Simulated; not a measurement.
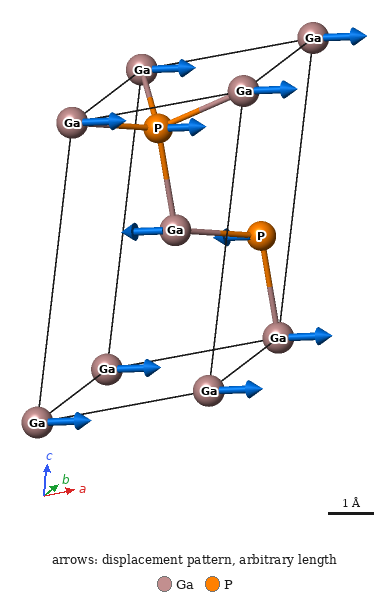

One vibrational mode of solid GaP at the zone centre of a doubled cell. Displacements are drawn as blue arrows; their common scale and sign are arbitrary. The picture is a ball-and-stick view of the cell of the calculation, seen slightly off an axis.

The calculation used DFT PBE, scalar-relativistic, plane waves, PAW. Settings: plane-wave cutoff 420 eV; k-point mesh 12 × 12 × 8; occupations gaussian; smearing width 0.05 eV; no spin polarisation.

Frequencies are those without the non-analytic (LO–TO) term.

Q: Describe the mode and give its frequency.

A: This is a doubly degenerate mode (one member of the set is drawn) at 9.9 meV, the lowest level (the three translations aside). All motion is along [2 −1 0] of the drawn cell; atoms of one kind move against one another, with no net shift of any sublattice; it mainly bends the Ga–P bonds; the kinetic energy is shared as Ga 74 %, P 26 %. It changes sign from one half of the doubled cell to the other: it belongs to the zone boundary, q = (0, 0, 1/2) in the reciprocal vectors of the undoubled cell.

Time and hardware: the PBE phonon run behind this took 4.5 min on 2 threads of Intel Xeon Platinum 8259CL (Skylake/Cascade Lake), with a peak memory of 1.3 GiB. Command: `dft run input.yaml --threads 2 --pin off --max-ram 5120MiB --backend cpu --events-out ev --progress --plain --runs-dir out`. The host was shared with other jobs. The program was a development build.
